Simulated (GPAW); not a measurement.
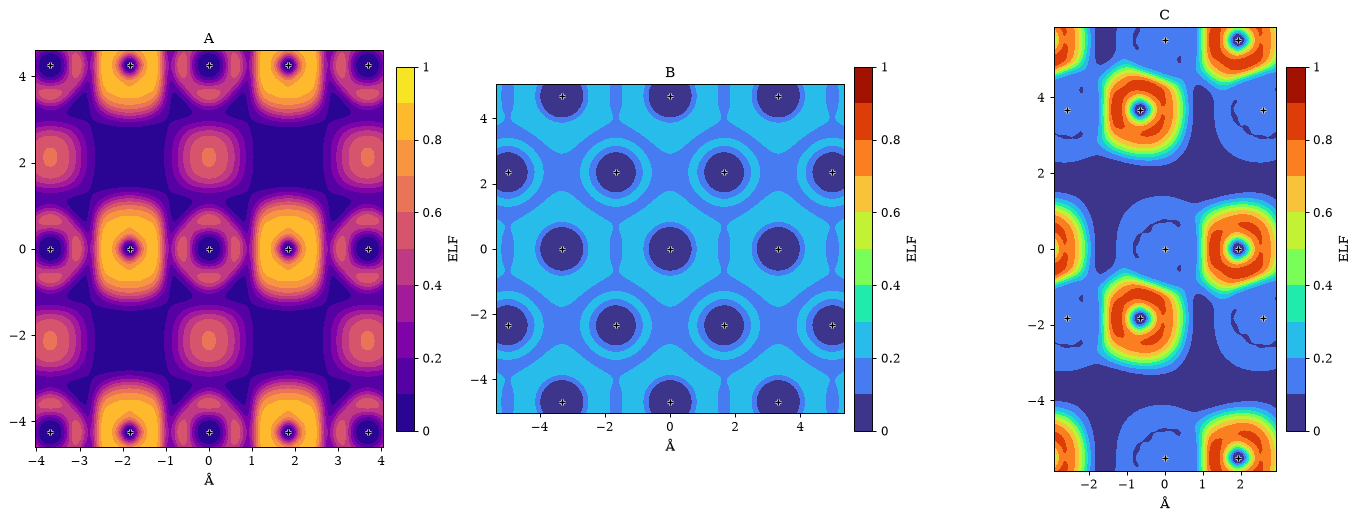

The ELF of 3 systems, each on a plane through atoms (crosses mark nuclei in the plane).

Theory: Kohn-Sham DFT of a periodic cell, PBE, GPAW PAW data sets (gpaw-data 1.2.1) in GPAW.

System 1: GaN, the (110) plane of the conventional cell. Space group P6₃mc; computed pressure about 15 GPa in this cell.

```cif
data_structure
_symmetry_space_group_name_H-M 'P 1'
_symmetry_Int_Tables_number 1
_cell_length_a 3.1800
_cell_length_b 3.1800
_cell_length_c 5.1660
_cell_angle_alpha 90.000
_cell_angle_beta 90.000
_cell_angle_gamma 120.000
_cell_volume 45.24
loop_
_atom_site_label
_atom_site_type_symbol
_atom_site_fract_x
_atom_site_fract_y
_atom_site_fract_z
_atom_site_occupancy
Ga1 Ga 0.66667 0.33333 0.50000 1
Ga2 Ga 0.33333 0.66667 0.00000 1
N1 N 0.66667 0.33333 0.87500 1
N2 N 0.33333 0.66667 0.37500 1
```

System 2: TiO, the (11̄0) plane of the conventional cell. Space group P4/mmm; a generated structure, not necessarily the stable one.

System 3: CdAu, the (110) plane of the conventional cell. Space group Pm-3m; computed pressure about 7 GPa in this cell.

Match each panel to its system.

Panel A is system 2, TiO: the plane holds Ti and O. Ti–O (1.84 Å): the ELF peaks at about 0.90 in the valence shell of O, 0.6 Å from its nucleus, and drops to about 0.30 between the two atoms; no localised pair shows between them. Panel B is system 3, CdAu: the plane holds Au and Cd. Cd–Au (2.88 Å): the ELF is about 0.20 at the midpoint: no shared electron pair shows on this line. Panel C is system 1, GaN: the plane holds Ga and N. Ga–N (1.94 Å): the ELF peaks at about 0.85 in the valence shell of N, 0.6 Å from its nucleus, and is about 0.40 at the midpoint.

Wall times: PBE single point (2 runs, 2 atoms), 8.8 to 15 s each; PBE band structure (4 atoms), 63 s. They ran on one thread of various AMD EPYC, Arm Neoverse and Intel Xeon processors. The times give a sense of scale, and aren't a controlled comparison. The hosts were shared with other jobs.
